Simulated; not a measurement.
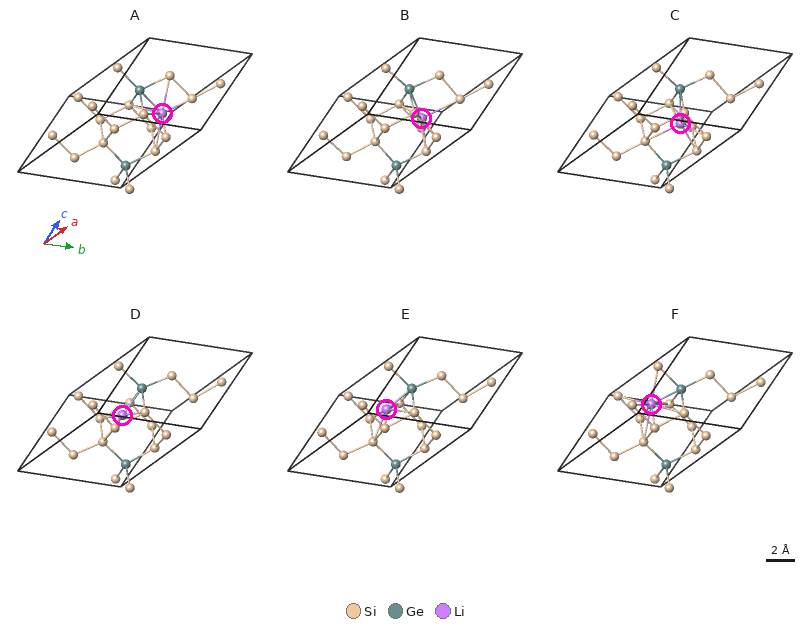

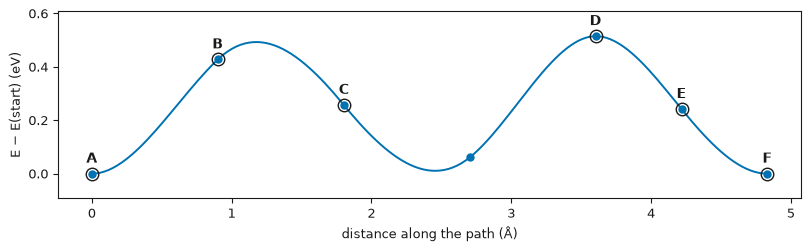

NEB run on a defect cell of composition LiSi14Ge2 (cell charge +1) (17 atoms in the cell). Images are numbered from 0 (start) to 6 (end). Frames A to F are images 0, 1, 2, 4, 5, 6. Style: ball-and-stick. Shown: the reduced simulation cell (origin moved), from a free direction. The moving atom is ringed, with any periodic copies. Lengths and directions refer to the drawn axes. Bonds to atoms that aren't drawn are left out.

Computed with an electronic-structure code, DFT PBE, scalar-relativistic, plane waves, PAW.

Input file:
```yaml
crystal:
  lattice:
    - [-5.5007066959, 5.5007066959, 0.0]
    - [0.0, 5.5007066959, -5.5007066959]
    - [-5.5007066959, 0.0, -5.5007066959]
  atoms:
    - { symbol: Si, position: [0.6277691732, 0.6233121233, 0.1180513609] }
    - { symbol: Si, position: [0.123407244, 0.1276122986, 0.6224539028] }
    - { symbol: Si, position: [0.5012699803, 0.0014359244, 0.5012522078] }
    - { symbol: Si, position: [8.817e-07, 0.5000062651, 7.545e-07] }
    - { symbol: Si, position: [0.5012963188, 0.0014639238, -0.0071621605] }
    - { symbol: Si, position: [-8.817e-07, 0.4999966891, 0.4969049683] }
    - { symbol: Si, position: [0.4968980267, 0.5000033109, -7.545e-07] }
    - { symbol: Si, position: [-0.0071063087, 0.0014510254, 0.5012655685] }
    - { symbol: Si, position: [0.6277637994, 0.6232936136, 0.6277645752] }
    - { symbol: Si, position: [0.1234234037, 0.1276245824, 0.1233911168] }
    - { symbol: Si, position: [0.6263049983, 0.1179921774, 0.6262495578] }
    - { symbol: Si, position: [0.1259299971, 0.6191081043, 0.1259368811] }
    - { symbol: Si, position: [0.1180648743, 0.6233020883, 0.6277677918] }
    - { symbol: Si, position: [0.6224627258, 0.1276201545, 0.123383199] }
    - { symbol: Ge, position: [0.0004094221, -0.0043170983, 0.0004006225] }
    - { symbol: Ge, position: [0.5024915031, 0.4894264817, 0.5024838792] }
    - { symbol: Li, position: [0.3754298422, 0.8706230234, 0.3753422264] }
total_charge: 1
basis:
  ecutwfc: 420
  xc_grid: 2
kpoints:
  mp_grid: { grid: [3, 3, 3], shift: [0.0, 0.0, 0.0] }
hamiltonian:
  xc: pbe
scf:
  occupations: { method: gaussian, width: 0.02 }
output:
  forces: true
neb:
  images: 5
  f_tol: 0.05
  max_iterations: 70
  order_check: false
  final_atoms:
    - { symbol: Si, position: [0.6277645752, 0.6277637994, 0.1211780118] }
    - { symbol: Si, position: [0.1233911168, 0.1234234037, 0.6255608971] }
    - { symbol: Si, position: [0.5012655685, -0.0071063087, 0.5043897148] }
    - { symbol: Si, position: [-7.545e-07, 0.4968980267, 0.0030994169] }
    - { symbol: Si, position: [0.4969049683, -8.817e-07, 0.0030992243] }
    - { symbol: Si, position: [-0.0071621605, 0.5012963188, 0.5044019179] }
    - { symbol: Si, position: [0.5012522078, 0.5012699803, -0.0039581125] }
    - { symbol: Si, position: [7.545e-07, 8.817e-07, 0.4999920987] }
    - { symbol: Si, position: [0.6262495578, 0.6263049983, 0.6294532664] }
    - { symbol: Si, position: [0.1259368811, 0.1259299971, 0.1290250176] }
    - { symbol: Si, position: [0.6277677918, 0.1180648743, 0.6308652455] }
    - { symbol: Si, position: [0.123383199, 0.6224627258, 0.1265339207] }
    - { symbol: Si, position: [0.1180513609, 0.6277691732, 0.6308673427] }
    - { symbol: Si, position: [0.6224539028, 0.123407244, 0.1265265546] }
    - { symbol: Ge, position: [0.0004006225, 0.0004094221, 0.0035070537] }
    - { symbol: Ge, position: [0.5024838792, 0.5024915031, 0.5055981361] }
    - { symbol: Li, position: [0.3753422264, 0.3754298422, 0.378604908] }
```

Command:
```bash
dft run input.yaml --threads 4 --pin off --max-ram 10240MiB --backend cpu --events-out ev --progress --plain --runs-dir out
```

### Describe the mechanism and the energy profile.

The path has more than one stage, and so few images may leave a stage unresolved. The Li atom travels furthest, 3.84 Å from end to end, along −b, on a path that bends up to 1.18 Å away from the straight line. At the highest image its nearest neighbour (Si) is 2.37 Å away, against 2.42 Å at the start, and the surrounding atoms stand up to 0.16 Å off the mean of their end positions. The two ends have the same energy, and the highest point, image 4, lies 0.51 eV above the start. The profile has 2 maxima (images 1, 4) with a dip at image 3 (+0.06 eV), so the process runs in steps. The band converged in 12 iterations. The largest component of the band force went from 22 to 0.013 eV/Å. The climbing image converged on the top of the path. Its curvatures weren't checked.

Limits of the set-up: the periodic images lie only 7.8 Å apart, so the values are limited by the cell's size; the cell is charged, on a uniform background, and energies carry no finite-size correction.

Cost: 8.1 min on 4 threads of Intel(R) Xeon(R) Platinum 8259CL CPU @ 2.50GHz (Skylake/Cascade Lake) (shared host), peak memory 1.7 GiB.
